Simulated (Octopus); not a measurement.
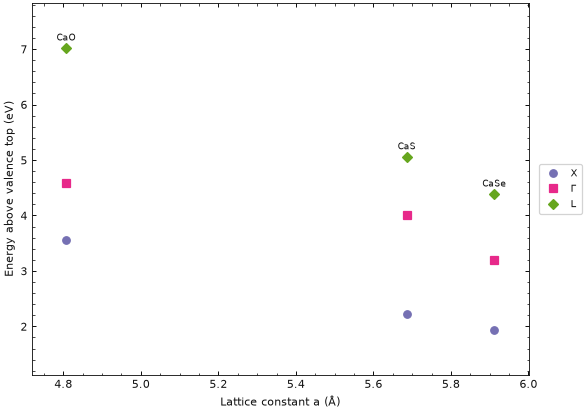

Lowest conduction level at each named k point, counted from the valence-band top at Γ, for three rocksalt crystals against the lattice constant, each in its database cell. All by Octopus with PBEsol, without spin-orbit coupling, no moments; potentials: pseudodojo_pbesol (PseudoDojo 0.4, PBEsol).

How does the value at Γ change from O to Se?

Answer. CaO 4.59, CaS 4.00 and CaSe 3.19 eV: it falls at each step to the heavier element.

With the valence top at Γ, which of these have their lowest conduction level there too?

Answer. Not one of them; CaO has it at X, CaS has it at X and CaSe has it at X.

```
compound  a (Å)    k mesh  X (eV)  Γ (eV)  L (eV)
     CaO  4.807  10×10×10    3.56    4.59    7.02
     CaS  5.686     8×8×8    2.23    4.00    5.06
    CaSe  5.912     8×8×8    1.94    3.19    4.39
```

LDA, GGA and most meta-GGA functionals understate gaps. CaO: the cell is a database's computed one. CaSe: spin-orbit coupling is left out, which matters for Se. The cells aren't all at rest for this functional, so they lie at different pressures.

Cost: 3 timed runs behind this (PBEsol single point; inputs of 2 atoms) took 3.2 to 7.2 min of wall time each, on one thread of various Arm Neoverse and Intel Xeon processors. Launch command: `OMP_NUM_THREADS=1 octopus > out.log`. The hosts were shared with other jobs, which can slow a run.
